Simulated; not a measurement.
Geometry relaxation of WSe2

The run: geometry relaxation of WSe2 (9 atoms in the cell). Method and program: DFT PBE+D3(BJ), scalar-relativistic, plane waves, PAW, no spin polarisation.

The structure derives from a Materials Project entry. It belongs to a series of runs on one base structure; here: 0 of 3 W sites taken by Ta, cell and atoms relaxed. Figures and captions count atoms from 1; the log counts them from 0 in places.

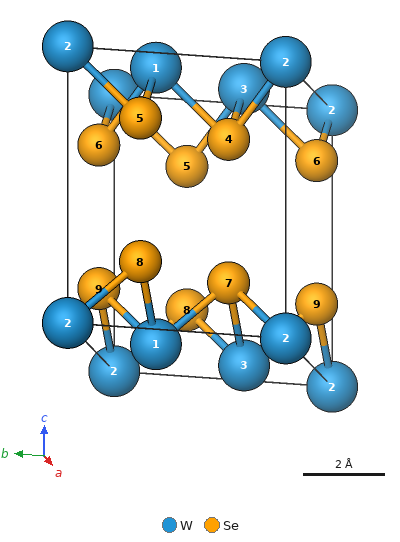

**Figure 1.** The structure as given in the input (ball-and-stick view of the cell of the calculation, seen at an oblique angle; atoms are numbered from 1 in the order of the input). Near neighbours in the crystal (not all of them lie inside the picture): W has 6 Se at 2.53 Å; Se has 3 W at 2.53 Å.

## Summary

```tsv
quantity	value
outcome	converged
space group (tolerance 0.01 Å)	P-6m2 (187)
electrons treated	138
free energy	−63977.6748 eV
Fermi energy	12.156 eV
gap on the k-point mesh	1.26 eV
pressure	0.00 GPa
final volume	195.70 Å³
largest force (length of the vector) at the end	under 0.001 eV/Å
final cell	a = 5.679 Å, b = 5.679 Å, c = 7.006 Å, α = 90.00°, β = 90.00°, γ = 120.00°
hardware	2 threads of Intel Xeon @ 2.50GHz (Skylake/Cascade Lake), 64 GiB of memory available, shared host
wall time	43 s (CPU time 83 s)
peak memory	0.76 GiB
```

## Notes

Spin–orbit coupling is left out, which matters for W.

## Input file
```yaml
crystal:
  lattice:
    - [0.0, -5.679411296, 0.0]
    - [-4.9185144608, 2.839705648, 0.0]
    - [0.0, 0.0, -7.0056079944]
  atoms:
    - { symbol: W, position: [0.3333333333, 0.6666666667, 0.0] }
    - { symbol: W, position: [0.0, 0.0, 0.0] }
    - { symbol: W, position: [0.6666666667, 0.3333333333, 0.0] }
    - { symbol: Se, position: [0.3333333333, 0.3333333333, 0.7594425145] }
    - { symbol: Se, position: [0.0, 0.6666666667, 0.7594425145] }
    - { symbol: Se, position: [0.6666666667, 1.0, 0.7594425145] }
    - { symbol: Se, position: [0.3333333333, 0.3333333333, 0.2405574855] }
    - { symbol: Se, position: [0.0, 0.6666666667, 0.2405574855] }
    - { symbol: Se, position: [0.6666666667, 1.0, 0.2405574855] }
basis:
  ecutwfc: 420
kpoints:
  mp_grid: { grid: [6, 6, 6] }
hamiltonian:
  xc: pbe
  dispersion: d3bj
scf:
  occupations: { method: gaussian, width: 0.1 }
output:
  forces: true
  stress: true
  eigenvalues: true
relax:
  adjacent_minimum: "off"
  f_tol: 0.015
  max_steps: 60
  cell: { stress_tol: 0.15 }
```

Launched with:
```bash
dft run input.yaml --threads 2 --pin off --max-ram 5120MiB --backend cpu --events-out ev --progress --plain --runs-dir out
```

## What the program printed
```
Engine: dft, x86_64-unknown-linux-gnu
Pseudopotentials: kind: paw
Pseudopotential: W, paw, valence charge 14, recommended cutoff 420 eV (normal), W.paw
Pseudopotential: Se, paw, valence charge 16, recommended cutoff 420 eV (normal), Se.paw
Functional definition: PBE
  parameter kappa = 0.804
  parameter beta = 0.06672455060314922
  exchange = pbe_x(kappa = kappa, mu = beta*pi^2/3)
  correlation = pbe_c(beta = beta)
Crystal: 9 atoms, lattice volume = 195.697 Å³
Basis set: ecut = 420 eV, 3863 PW (Γ), exchange–correlation on 80×80×96 points (8 copies of the dense FFT grid, shifted against one another)
Bands: 83, of which v1, the nominal top of the filled ones, is band 69 counted from 1 (68 counted from 0)
Symmetry: 36 space group operations
Space group: P-6m2 (ITA 187), of the structure as read, at distance tolerance 5.8e-5 Å
k-points: 28 of 216 (time reversal used)
Non-local potential: W, projectors of the file, l = 0: 3, l = 1: 2, l = 2: 2, l = 3: 1
Non-local potential: Se, projectors of the file, l = 0: 2, l = 1: 2, l = 2: 3, l = 3: 1
PAW form: soft (Blöchl's): semilocal exchange-correlation on the pseudo side does not see the compensation charge
PAW one-centre angular grid: W, 590 points (default); XC on 64 Gauss nodes
PAW one-centre angular grid: Se, 590 points (default); XC on 64 Gauss nodes
Initial density: superposition of atomic densities (neutral atoms: chi_scale 0, normalization atom), corrected by the library's trained network
Initial wavefunctions: pseudopotential atomic-orbital guess
Functional: x = pbe(κ = 0.804, μ = 0.2195149727645171), c = pbe(β = 0.06672455060314922)
SCF iter   1: F=—  HF=-63977.658307 eV  |F-HF|=—  |Δ(HF+E_count)|=         —  Δρ=4.43e-3  dr2=3.14e-2  ethr=1.77e-3  ⟨swp⟩=5.8  Hψ=8612  notcnv=0
preconditioner: auto → Resta (q_TF=auto, 2.574 Å⁻¹)  ε∞=6.0  [insulator: Δε(μ)=1.254 eV  Ē_g=8.722 eV  σ=0.100 eV  W_gap=1.00  n_scr=58 (ndim 8)  ℏωp=19.5 eV  f_vac=0.131  D(μ)=0.00/eV (n_scr^D=0)  ε∞_Penn≈6.0]
SCF iter   2: F=—  HF=-63977.668565 eV  |F-HF|=—  |Δ(HF+E_count)|=   1.03e-2  Δρ=2.56e-3  dr2=6.30e-3  ethr=2.27e-5  ⟨swp⟩=2.0  Hψ=3231  notcnv=0
SCF iter   3: F=—  HF=-63977.674221 eV  |F-HF|=—  |Δ(HF+E_count)|=   5.66e-3  Δρ=8.52e-4  dr2=2.63e-3  ethr=4.57e-6  ⟨swp⟩=2.0  Hψ=2902  notcnv=0
SCF iter   4: F=—  HF=-63977.674520 eV  |F-HF|=—  |Δ(HF+E_count)|=   3.00e-4  Δρ=1.93e-4  dr2=1.22e-4  ethr=1.90e-6  ⟨swp⟩=2.0  Hψ=2739  notcnv=0
SCF iter   5: F=—  HF=-63977.674577 eV  |F-HF|=—  |Δ(HF+E_count)|=   5.69e-5  Δρ=8.61e-5  dr2=3.37e-5  ethr=8.86e-8  ⟨swp⟩=2.0  Hψ=3986  notcnv=0
SCF iter   6: F=—  HF=-63977.674784 eV  |F-HF|=—  |Δ(HF+E_count)|=   2.07e-4  Δρ=3.44e-5  dr2=3.88e-6  ethr=2.44e-8  ⟨swp⟩=2.0  Hψ=3981  notcnv=0
SCF iter   7: F=—  HF=-63977.674792 eV  |F-HF|=—  |Δ(HF+E_count)|=   7.30e-6  Δρ=7.86e-6  dr2=1.74e-7  ethr=2.81e-9  ⟨swp⟩=2.1  Hψ=2914  notcnv=0
SCF iter   8: F=-63977.674792 eV  HF=-63977.674792 eV  |F-HF|=6.82e-8  |Δ(HF+E_count)|=   3.23e-7  Δρ=2.88e-6  dr2=1.62e-8  ethr=7.25e-11  ⟨swp⟩=10.1  Hψ=9230  notcnv=0
SCF 1 converged in 8 iterations: F = -63977.674792 eV  dr2 = 1.62e-8
  greatest PAW one-centre occupation: 1.000 electrons in one spin orbital (limit 2), on the Se atom at site 8 (counted from 0), in its partial waves of l = 2
relax step   1: F+E_penalty+E_count = -63977.67479192 eV  Δ(F+E_penalty+E_count) = +0.000e0 eV  max|allowed force component| = 3.400e-5 eV/Å  Δτ_max = 0.0000 Å  P = -0.001 GPa  Ω = 195.697 Å³  (8 SCF iters, dr2 threshold 1.00e-7 eV, accepted)
Initial density: handed on by an earlier stage of this run
Initial wavefunctions: pseudopotential atomic-orbital guess (no wavefunctions were taken with the density)
iter 1 solved again at ethr=5.89e-8 eV; its pass at ethr=3.10e-3 eV (dr2=8.13e-5 eV) is discarded
SCF iter   1: F=—  HF=-63977.674596 eV  |F-HF|=—  |Δ(HF+E_count)|=         —  Δρ=2.91e-6  dr2=1.91e-8  ethr=5.89e-8  ⟨swp⟩=4.0  Hψ=14692  notcnv=0
preconditioner: auto → Resta (q_TF=auto, 2.574 Å⁻¹)  ε∞=6.0  [insulator: Δε(μ)=1.255 eV  Ē_g=8.727 eV  σ=0.100 eV  W_gap=1.00  n_scr=58 (ndim 8)  ℏωp=19.5 eV  f_vac=0.134  D(μ)=0.00/eV (n_scr^D=0)  ε∞_Penn≈6.0]
SCF iter   2: F=—  HF=-63977.674792 eV  |F-HF|=—  |Δ(HF+E_count)|=   1.96e-4  Δρ=1.94e-6  dr2=6.73e-9  ethr=1.39e-11  ⟨swp⟩=3.6  Hψ=5547  notcnv=0
SCF iter   3: F=—  HF=-63977.674792 eV  |F-HF|=—  |Δ(HF+E_count)|=   3.33e-8  Δρ=9.66e-7  dr2=3.08e-9  ethr=4.87e-12  ⟨swp⟩=2.4  Hψ=3089  notcnv=0
SCF iter   4: F=-63977.674792 eV  HF=-63977.674792 eV  |F-HF|=6.33e-10  |Δ(HF+E_count)|=   9.23e-9  Δρ=3.45e-7  dr2=3.83e-10  ethr=1.00e-12  ⟨swp⟩=4.7  Hψ=10136  notcnv=0
SCF 2 converged in 4 iterations: F = -63977.674792 eV  dr2 = 3.83e-10
relax step   2: F+E_penalty+E_count = -63977.67479194 eV  Δ(F+E_penalty+E_count) = -1.531e-8 eV  max|allowed force component| = 6.154e-5 eV/Å  Δτ_max = 0.0000 Å  P = -0.001 GPa  Ω = 195.697 Å³  stress off target by 4.48e-3 GPa  SCF on the basis re-selected at this cell (its energy is not comparable with the rows above)  (4 SCF iters)
```

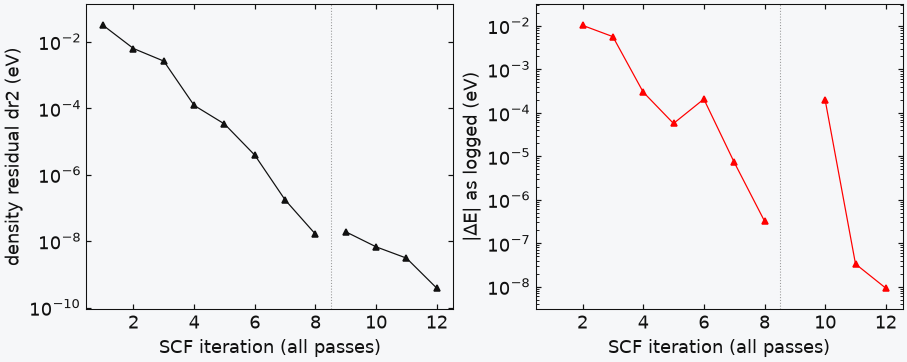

**Figure 2.** Convergence of the self-consistent field: density residual dr2 and size of the energy change against the SCF iteration. The dotted lines part the SCF passes of the relaxation: geometry steps, rejected trials and re-solves on a re-selected basis. The passes take 8 and 4 iterations.

```
basis re-selected at this cell: Δ(F+E_penalty+E_count) = -1.531e-8 eV, ΔP = -0.000 GPa vs the last step (what re-selecting the basis moved, of the pressure what is left beyond the Pulay correction that the steps carried, after the strain that the cell walked since its last selection, with what the two solves' SCF thresholds leave and, on support functions, any second-order correction that the steps lacked; it is no measure of the basis error at this ecutwfc). This SCF's stress stands 4.48e-3 GPa from its target on what of the cell is left free (relax.cell.stress_tol is 1.50e-1 GPa) and its largest allowed force component is 6.15e-5 eV/Å (relax.f_tol is 1.50e-2 eV/Å): within both
SCF converged after 4 iterations
Free energy (F): -63977.674792 eV
Harris-Foulkes:  -63977.674792 eV  (|F-HF|=6.33e-10)
Internal energy: -63977.674792 eV  (E = F + TS)
E sigma→0 (E₀):  -63977.674792 eV
Fermi energy:    12.156253 eV
--- Per-component energies (eV) ---
  E_band       = -2685.943558
  E_kinetic    = 2069.027624
  E_local      = -19389.748830  (includes V_loc(G=0)·N_el)
  E_nonlocal   = -3569.852536
  E_hartree    = 9289.233976
  E_xc         = -1429.657933
  E_vxc        = -1310.354939  (∫ρ·V_xc dr)
  E_paw        = -37156.449975  (= ΣΔE_a)
  E_vpaw       = 936.521950  (= ΣTr[D̂ρ^β])
  E_aug_tail   = -0.003742  (compensation charges beyond the density's cutoff)
  E_ewald      = -13786.334675
  E_disp       = -3.888701  (pairwise vdW)
  E_smearing   = -0.000000  (= −TS)
  E_closure    = -0.000000  (closes the sum)
  Σ components = -63977.674792   (vs F -63977.674792, Δ=0.00e0)
--- Forces (eV/Å), atoms counted from 1 ---
  atom   1  W      0.00000000    -0.00000000     0.00000000
  atom   2  W      0.00000000    -0.00000000     0.00000000
  atom   3  W     -0.00000000    -0.00000000     0.00000000
  atom   4  Se     0.00000000    -0.00000000     0.00006154
  atom   5  Se     0.00000000    -0.00000000     0.00006154
  atom   6  Se    -0.00000000    -0.00000000     0.00006154
  atom   7  Se    -0.00000000     0.00000000    -0.00006154
  atom   8  Se    -0.00000000     0.00000000    -0.00006154
  atom   9  Se    -0.00000000     0.00000000    -0.00006154
  max |Σ_I F_I| component: 3.85e-17 eV/Å
--- Stress (GPa, compression-positive) ---
        0.000233       0.000000      -0.000000
       -0.000000       0.000233      -0.000000
       -0.000000      -0.000000      -0.004484
  P = ⅓ Tr σ = -0.0013 GPa (-0.013 kbar)
--- Band table (eV; the first three rows and the last of 28) ---
  k-point 0: bands = ["-62.4764", "-62.4642", "-62.4642", "-36.0590", "-36.0590", "-36.0585", "-36.0585", "-36.0572", "-36.0572", "-36.0559", "-36.0559", "-36.0558", "-36.0558", "-36.0557", "-36.0557", "-36.0314", "-36.0314", "-36.0304", "-36.0304", "-36.0295", "-36.0295", "-36.0294", "-36.0294", "-36.0294", "-36.0294", "-36.0282", "-36.0282", "-36.0175", "-36.0152", "-36.0152", "-36.0150", "-36.0124", "-36.0124", "-26.8044", "-26.8044", "-26.7779", "-26.7779", "-26.7723", "-26.7158", "-26.7158", "-26.6238", "-26.6238", "-3.4249", "-2.0464", "-1.0829", "-1.0829", "-0.8922", "-0.8922", "4.8696", "6.0788", "6.0788", "6.1140", "6.1140", "7.0030", "7.0030", "7.3934", "7.3934", "8.2148", "8.2148", "9.1735", "9.1735", "9.4525", "9.4525", "10.0932", "10.3248", "10.3248", "10.6268", "11.4057", "11.4057", "13.1664", "13.1664", "14.5215", "14.5215", "14.5561", "14.5561", "14.5612", "14.5612", "14.6890", "14.6890", "16.1485", "16.5042", "16.5042", "16.8863"]
  k-point 1: bands = ["-62.4764", "-62.4642", "-62.4642", "-36.0590", "-36.0590", "-36.0585", "-36.0585", "-36.0572", "-36.0572", "-36.0559", "-36.0559", "-36.0558", "-36.0558", "-36.0557", "-36.0557", "-36.0313", "-36.0313", "-36.0305", "-36.0305", "-36.0295", "-36.0295", "-36.0294", "-36.0294", "-36.0294", "-36.0294", "-36.0282", "-36.0282", "-36.0174", "-36.0151", "-36.0151", "-36.0151", "-36.0125", "-36.0125", "-26.8044", "-26.8044", "-26.7779", "-26.7779", "-26.7723", "-26.7158", "-26.7158", "-26.6238", "-26.6238", "-3.4010", "-2.0899", "-1.0715", "-1.0715", "-0.9059", "-0.9059", "5.0019", "6.0576", "6.0576", "6.1376", "6.1376", "7.0335", "7.0335", "7.4936", "7.4936", "8.1622", "8.1622", "9.1766", "9.1766", "9.2881", "9.2881", "9.4867", "10.3188", "10.3188", "11.0583", "11.4330", "11.4330", "13.1673", "13.1673", "14.3636", "14.3636", "14.4793", "14.4793", "14.6110", "14.6110", "14.8275", "14.8275", "16.3324", "16.7403", "16.7403", "16.7499"]
  k-point 2: bands = ["-62.4764", "-62.4642", "-62.4642", "-36.0590", "-36.0590", "-36.0585", "-36.0585", "-36.0572", "-36.0572", "-36.0559", "-36.0559", "-36.0558", "-36.0558", "-36.0557", "-36.0557", "-36.0313", "-36.0313", "-36.0305", "-36.0305", "-36.0295", "-36.0295", "-36.0293", "-36.0293", "-36.0293", "-36.0293", "-36.0283", "-36.0283", "-36.0171", "-36.0153", "-36.0148", "-36.0148", "-36.0127", "-36.0127", "-26.8044", "-26.8044", "-26.7779", "-26.7779", "-26.7723", "-26.7158", "-26.7158", "-26.6238", "-26.6238", "-3.3487", "-2.1806", "-1.0402", "-1.0402", "-0.9419", "-0.9419", "5.3070", "6.0187", "6.0187", "6.1880", "6.1880", "7.0913", "7.0913", "7.7641", "7.7641", "8.0554", "8.0554", "8.7380", "8.8976", "8.8976", "9.1828", "9.1828", "10.3066", "10.3066", "11.4174", "11.4936", "11.4936", "13.1689", "13.1689", "14.0321", "14.0321", "14.4409", "14.4409", "14.6646", "14.6646", "15.1469", "15.1469", "16.4164", "16.4164", "16.7054", "17.4208"]
  k-point 27: bands = ["-62.4683", "-62.4683", "-62.4683", "-36.0591", "-36.0591", "-36.0591", "-36.0584", "-36.0584", "-36.0584", "-36.0555", "-36.0555", "-36.0555", "-36.0551", "-36.0551", "-36.0551", "-36.0303", "-36.0303", "-36.0303", "-36.0300", "-36.0300", "-36.0300", "-36.0299", "-36.0299", "-36.0299", "-36.0286", "-36.0286", "-36.0286", "-36.0154", "-36.0154", "-36.0154", "-36.0137", "-36.0137", "-36.0137", "-26.8049", "-26.8049", "-26.8049", "-26.7347", "-26.7347", "-26.7347", "-26.6662", "-26.6662", "-26.6662", "-1.9218", "-1.9218", "-1.9218", "-1.5025", "-1.5025", "-1.5025", "6.0561", "6.0561", "6.0561", "6.9100", "6.9100", "6.9100", "7.2677", "7.2677", "7.2677", "8.8315", "8.8315", "8.8315", "8.9511", "8.9511", "8.9511", "10.3227", "10.3227", "10.3227", "10.3450", "10.3450", "10.3450", "13.8464", "13.8464", "13.8464", "13.9823", "13.9823", "13.9823", "14.3837", "14.3837", "14.3837", "15.6080", "15.6080", "15.6080", "18.1344", "18.1344"]
--- Relaxed structure (1 steps of the walk, 1 accepted, 1 SCFs on fresh bases) ---
  F+E_penalty+E_count = -63977.67479194 eV   max|allowed force component| = 6.154e-5 eV/Å   (the final SCF, on the basis selected at the relaxed cell)
  cell:  # Å, volume = 195.6965 Å³
    - [0.0, -5.679411295955947, 0.0]
    - [-4.918514460838151, 2.8397056479779734, 0.0]
    - [0.0, 0.0, -7.0056079944]
  atoms:
    - { symbol: W, position: [0.3333333333333333, 0.6666666666666666, 0.0] }
    - { symbol: W, position: [-0.0, -0.0, -0.0] }
    - { symbol: W, position: [0.6666666666666665, 0.3333333333333333, 0.0] }
    - { symbol: Se, position: [0.33333333333333326, 0.3333333333333333, 0.7594425145] }
    - { symbol: Se, position: [5.551115123125783e-17, 0.6666666666666666, 0.7594425145] }
    - { symbol: Se, position: [0.6666666666666666, 1.0, 0.7594425145] }
    - { symbol: Se, position: [0.33333333333333326, 0.3333333333333333, 0.2405574855] }
    - { symbol: Se, position: [5.551115123125783e-17, 0.6666666666666666, 0.2405574855] }
    - { symbol: Se, position: [0.6666666666666666, 1.0, 0.2405574855] }
```

## Trajectory as extended XYZ (Å, eV, eV/Å), 2 frames, from step=1 to step=2
```
9
Lattice="0.0000 -5.6794 0.0000 -4.9185 2.8397 0.0000 0.0000 0.0000 -7.0056" Properties=species:S:1:pos:R:3:forces:R:3 step=1 energy=-63977.67479 pressure_GPa=-0.00
W    -3.2790    0.0000    0.0000    0.0000   0.0000   0.0000
W     0.0000    0.0000    0.0000    0.0000   0.0000   0.0000
W    -1.6395   -2.8397    0.0000    0.0000   0.0000   0.0000
Se   -1.6395   -0.9466   -5.3204    0.0000   0.0000   0.0000
Se   -3.2790    1.8931   -5.3204    0.0000   0.0000   0.0000
Se   -4.9185   -0.9466   -5.3204    0.0000   0.0000   0.0000
Se   -1.6395   -0.9466   -1.6853    0.0000   0.0000   0.0000
Se   -3.2790    1.8931   -1.6853    0.0000   0.0000   0.0000
Se   -4.9185   -0.9466   -1.6853    0.0000   0.0000   0.0000
9
Lattice="0.0000 -5.6794 0.0000 -4.9185 2.8397 0.0000 0.0000 0.0000 -7.0056" Properties=species:S:1:pos:R:3:forces:R:3 step=2 energy=-63977.67479 pressure_GPa=-0.00
W    -3.2790    0.0000    0.0000    0.0000   0.0000   0.0000
W     0.0000    0.0000    0.0000    0.0000   0.0000   0.0000
W    -1.6395   -2.8397    0.0000    0.0000   0.0000   0.0000
Se   -1.6395   -0.9466   -5.3204    0.0000   0.0000   0.0001
Se   -3.2790    1.8931   -5.3204    0.0000   0.0000   0.0001
Se   -4.9185   -0.9466   -5.3204    0.0000   0.0000   0.0001
Se   -1.6395   -0.9466   -1.6853    0.0000   0.0000  -0.0001
Se   -3.2790    1.8931   -1.6853    0.0000   0.0000  -0.0001
Se   -4.9185   -0.9466   -1.6853    0.0000   0.0000  -0.0001
```
